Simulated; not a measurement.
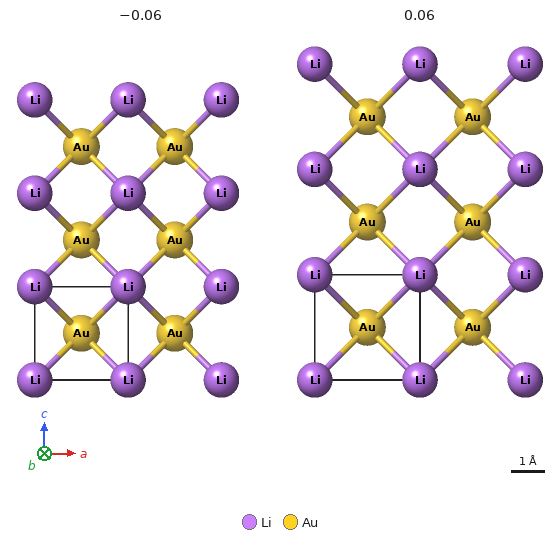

A crystal of LiAu (set up in Pm-3m), under equal strain along all axes (cell held, atoms fixed by symmetry), with energies (extrapolated to zero smearing) counted from the relaxed crystal, which is the row at zero. The picture shows the first and the last member. A ball-and-stick model of the cell of the calculation, repeated 2 × 1 × 3 with one cell outlined, seen along the b axis.

Computed with an electronic-structure code: DFT r2SCAN, scalar-relativistic, plane waves, PAW. Settings: plane-wave cutoff 500 eV; k-point mesh 14 × 14 × 14; occupations gaussian; smearing width 0.1 eV; no spin polarisation.

| strain | energy (meV/atom) | a (Å) |
| --- | --- | --- |
| −0.06 | 121.56 | 2.905 |
| −0.04 | 48.82 | 2.966 |
| −0.02 | 11.03 | 3.028 |
| 0.0 | 0.00 | 3.090 |
| 0.02 | 9.23 | 3.152 |
| 0.04 | ? | ? |
| 0.06 | 71.63 | 3.275 |

> Estimate the missing row from the others, and compare with the calculation.

A parabola through three neighbouring rows (0.0, 0.02, 0.06) gives, with Lagrange weights, (−0.3333)(0.00) + (1.0000)(9.23) + (0.3333)(71.63) = 33.10 meV/atom. The calculation gives 34.33 meV/atom (a = 3.214 Å). The estimate is 1.23 meV/atom too low. From the first member to the last: Au–Li 2.515 → 2.837 Å.

The whole series:

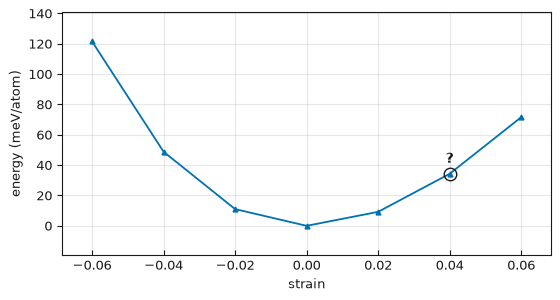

Cost: 7 of the runs behind this (r2SCAN single point; inputs of 2 atoms) needed 1.9 to 11 s of wall time each (median 2 s), on one thread (processor not recorded). The program was a development build.
